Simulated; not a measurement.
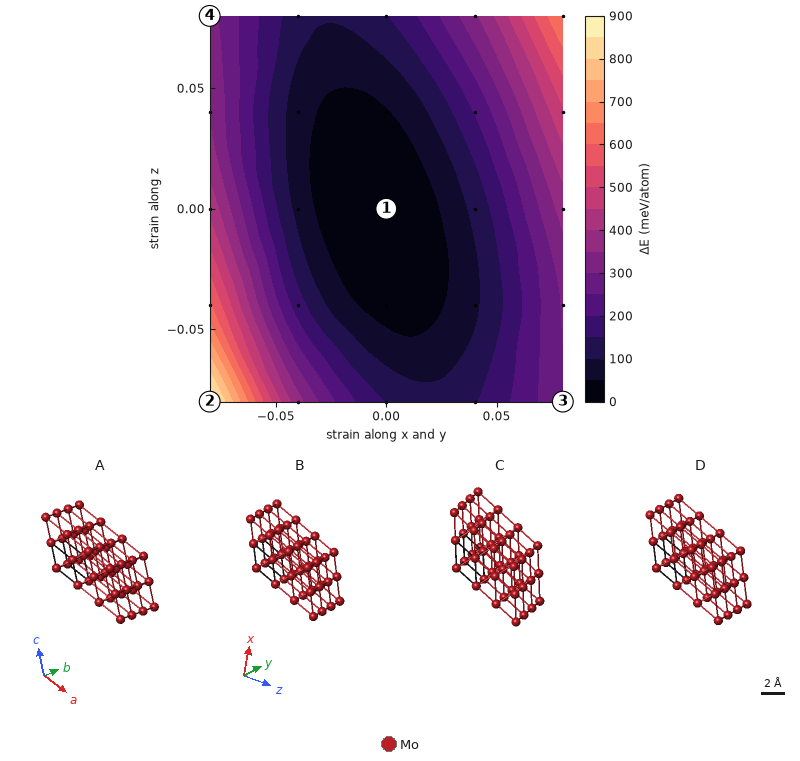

A scan of solid Mo (Im-3m): the cell is strained equally along x and y and separately along z, with the atoms kept at their fractional coordinates. x, y and z are the Cartesian axes of the input. The map is interpolated between the computed points (dots). The frames are shuffled; each belongs to one numbered point. The picture is a ball-and-stick view of the cell of the calculation, repeated 3 × 3 × 2 with one cell outlined, seen slightly off an axis.

Computed with DFT PBEsol, scalar-relativistic, plane waves, PAW. Settings: plane-wave cutoff 420 eV; k-point mesh 22 × 22 × 22; occupations gaussian; smearing width 0.15 eV; no spin polarisation. Energies (free energies at the smearing named) are counted from the cell as listed in its source, which wasn't relaxed.

**Which frame belongs to which numbered point?**

Point 1 is frame D, at (0.000, 0.000) and 0 meV/atom; 2 is frame B, at (−0.080, −0.080) and 895 meV/atom; 3 is frame C, at (0.080, −0.080) and 294 meV/atom; 4 is frame A, at (−0.080, 0.080) and 318 meV/atom. In pairs of (strain along x and y; strain along z): the lowest computed point lies at (0.000, 0.000) (0 meV/atom), the highest at (−0.080, −0.080) (895 meV/atom). The valley is tilted: raising the in-plane strain is made harder by raising the strain along z. Over the ranges scanned the energy rises more along the first axis, the in-plane strain. The pressure runs from −40.2 GPa at (0.080, 0.080) to 108.0 GPa at (−0.080, −0.080).

Time and hardware: 25 of the runs behind this (PBEsol single point) took 3.2 to 12 s of wall time each (median 8.5 s), on one thread of Arm Neoverse V1. Launch command: `dft run input.yaml --threads 1 --pin off --max-ram 2560MiB --backend cpu --events-out ev --progress --plain --runs-dir out`. The hosts were shared, and the program was a development build.
